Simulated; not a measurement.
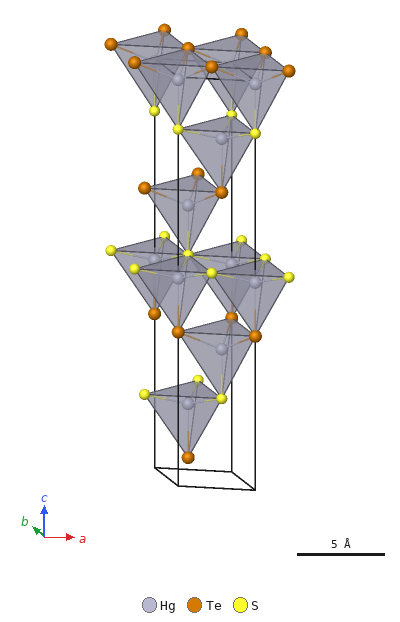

Figure 1. The structure as given in the input (polyhedral view of the cell 3 times as large as that of the calculation, set on its symmetry axes, seen slightly off an axis; polyhedra are completed across the faces of the cell).

## Run report: Hg₂TeS, single-point calculation

- system: Hg₂TeS (R3m, 4 atoms in the cell)
- method: DFT PBE, scalar-relativistic, plane waves, PAW

The structure derives from a Materials Project entry. The run did not end well. It belongs to a series of runs on one base structure; here: a random strain and shift of atoms within the space group.

Input file
```yaml
crystal:
  lattice:
    - [2.273344459, 1.3125160353, 8.0852548606]
    - [-2.273344459, 1.3125160353, 8.0852548606]
    - [0.0, -2.6250320708, 8.0852548606]
  atoms:
    - { symbol: Hg, position: [0.0067649469, 0.0067649469, 0.0067649469] }
    - { symbol: Hg, position: [0.4921128016, 0.4921128016, 0.4921128016] }
    - { symbol: Te, position: [0.6234532838, 0.6234532838, 0.6234532838] }
    - { symbol: S, position: [0.1276689677, 0.1276689677, 0.1276689677] }
basis:
  ecutwfc: 420
kpoints:
  mp_grid: { grid: [12, 12, 12] }
hamiltonian:
  xc: pbe
scf:
  occupations: { method: gaussian, width: 0.1 }
output:
  forces: true
  stress: true
  eigenvalues: true
```

Machine: 1 thread of an x86-64 CPU, shared host.

Launch command:
```bash
dft run input.yaml --threads 1 --pin off --max-ram 1331MiB --backend cpu --events-out ev --progress --plain --runs-dir out
```

What the program printed
```
basis.fft_grid_basis auto: the FFT boxes are laid along the combinations [[1, 0, -1], [0, 1, -1], [0, 0, 1]] of the cell's own vectors, 4.547, 4.547 and 8.501 Å long. The dense box has 32×32×60 points. Along the cell's own vectors, as sized, it would have 60×60×60, 3.52 times as many. Of the 6 symmetry operations that the crystal satisfies within crystal.symmetry.tolerance (time reversal apart; of a slab, those that keep its plane) the dense box along the cell's own vectors carries 6, and the one as laid loses 4 of those. basis.fft_grid_basis: typed keeps the cell's own vectors: state it where this run's energies or levels are differenced outside the engine with another run's, or held beside a run that keeps those vectors.
Engine: dft, x86_64-unknown-linux-gnu
Pseudopotentials: kind: paw
Pseudopotential: Hg, paw, valence charge 20, recommended cutoff 420 eV (normal), Hg.paw
Pseudopotential: Te, paw, valence charge 16, recommended cutoff 420 eV (normal), Te.paw
Pseudopotential: S, paw, valence charge 6, recommended cutoff 420 eV (normal), S.paw
Functional definition: PBE
  parameter kappa = 0.804
  parameter beta = 0.06672455060314922
  exchange = pbe_x(kappa = kappa, mu = beta*pi^2/3)
  correlation = pbe_c(beta = beta)
Crystal: 4 atoms, lattice volume = 144.749 Å³
Basis set: ecut = 420 eV, 2847 PW (Γ), FFT grids on a1−a3, a2−a3, a3, exchange–correlation on 64×64×120 points (8 copies of the dense FFT grid, shifted against one another)
Bands: 38, of which v1, the nominal top of the filled ones, is band 31 counted from 1 (30 counted from 0)
Symmetry: 6 space group operations
Space group: R3m (ITA 160), of the structure as read, at distance tolerance 5.3e-5 Å
k-points: 189 of 1728 (time reversal used)
Non-local potential: Hg, projectors of the file, l = 0: 3, l = 1: 2, l = 2: 2, l = 3: 1
Non-local potential: Te, projectors of the file, l = 0: 2, l = 1: 2, l = 2: 2, l = 3: 2
Non-local potential: S, projectors of the file, l = 0: 2, l = 1: 2, l = 2: 2
PAW form: soft (Blöchl's): semilocal exchange-correlation on the pseudo side does not see the compensation charge
PAW one-centre angular grid: Hg, 590 points (default); XC on 64 Gauss nodes
PAW one-centre angular grid: Te, 590 points (default); XC on 64 Gauss nodes
PAW one-centre angular grid: S, 110 points (default); XC on 64 Gauss nodes
Initial density: superposition of atomic densities (neutral atoms: chi_scale 0, normalization atom), corrected by the library's trained network
Initial wavefunctions: pseudopotential atomic-orbital guess
Functional: x = pbe(κ = 0.804, μ = 0.2195149727645171), c = pbe(β = 0.06672455060314922)
SCF iter   1: F=—  HF=-35509.067421 eV  |F-HF|=—  |Δ(HF+E_count)|=         —  Δρ=1.93e-3  dr2=2.63e-2  ethr=1.77e-3  ⟨swp⟩=7.2  Hψ=29520  notcnv=0  defer=20
preconditioner: auto → LDOS  [metal: Δε(μ)=0.014 eV  Ē_g=9.744 eV  σ=0.100 eV  W_gap=0.08  n_scr=30 (ndim 8)  ℏωp=18.5 eV  f_vac=0.212  D(μ)=0.54/eV (n_scr^D=2)  β→1.0]
SCF iter   2: F=—  HF=-35509.072887 eV  |F-HF|=—  |Δ(HF+E_count)|=   5.47e-3  Δρ=2.73e-3  dr2=4.11e-2  ethr=4.25e-5  ⟨swp⟩=2.0  Hψ=12988  notcnv=0  defer=353
SCF iter   3: F=—  HF=-35509.065183 eV  |F-HF|=—  |Δ(HF+E_count)|=   7.70e-3  Δρ=4.78e-4  dr2=6.54e-4  ethr=4.25e-5  ⟨swp⟩=2.0  Hψ=9893  notcnv=0  defer=353
SCF iter   4: F=—  HF=-35509.065043 eV  |F-HF|=—  |Δ(HF+E_count)|=   1.40e-4  Δρ=1.05e-4  dr2=2.57e-5  ethr=1.05e-6  ⟨swp⟩=2.0  Hψ=11601  notcnv=0  defer=228
SCF iter   5: F=—  HF=-35509.065058 eV  |F-HF|=—  |Δ(HF+E_count)|=   1.48e-5  Δρ=5.03e-5  dr2=5.42e-6  ethr=4.14e-8  ⟨swp⟩=2.3  Hψ=10160  notcnv=0  defer=215
SCF iter   6: F=—  HF=-35509.065057 eV  |F-HF|=—  |Δ(HF+E_count)|=   9.77e-7  Δρ=1.44e-5  dr2=6.13e-7  ethr=8.74e-9  ⟨swp⟩=2.0  Hψ=11913  notcnv=0  defer=215
```

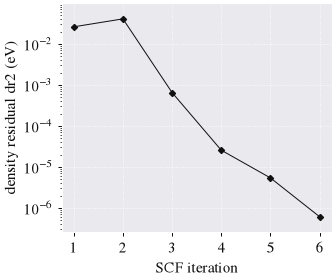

Figure 2. Convergence of the self-consistent field: density residual dr2 against the SCF iteration. The run ended after 6 iterations.

What the run reported

| quantity | value |
| --- | --- |
| outcome | stopped at the time limit |
| space group (tolerance 0.01 Å) | R3m (160) |
| wall time | 1.9 min |
| peak memory | 0.89 GiB |

What went wrong

The run was cut off by its time limit, so the output is incomplete.
